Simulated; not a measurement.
The coordinates of a crystal:

```yaml
crystal:
  lattice:
    - [2.76521, 0.00000, 0.00000]
    - [0.00000, 5.03900, 0.00000]
    - [0.00000, 0.00000, 2.64273]
  atoms:
    - { symbol: Ge, position: [0.50000, 0.50000, 0.00000] }
    - { symbol: Ge, position: [0.00000, 0.00000, 0.00000] }
```

Summarise the structure in words.

The element is germanium. The atoms follow space group Cmmm (No. 65); the Bravais lattice is base-centred orthorhombic. The cell holds two atoms.

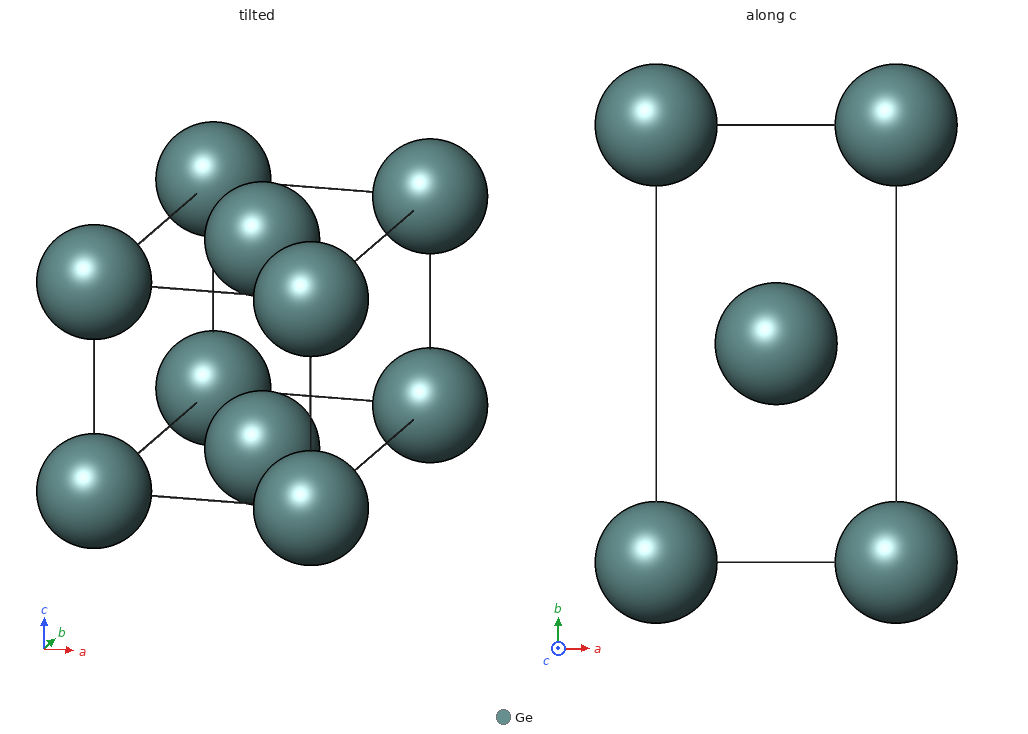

An orthographic spheres-only view of the structure, slightly off an axis and along the c axis. The conventional unit cell is outlined; an atom on or near a face, edge or corner is repeated at each equivalent position.

The model was built from a structure listed in the Materials Project. Earlier steps of the study may have refined or changed the cell and positions. It went into a calculation with the program.

Cost: the PBEsol single point behind this took 28 s of wall time on one thread of Arm Neoverse V2, with a peak memory of 0.85 GiB. The host was shared with other jobs. The program was a development build.
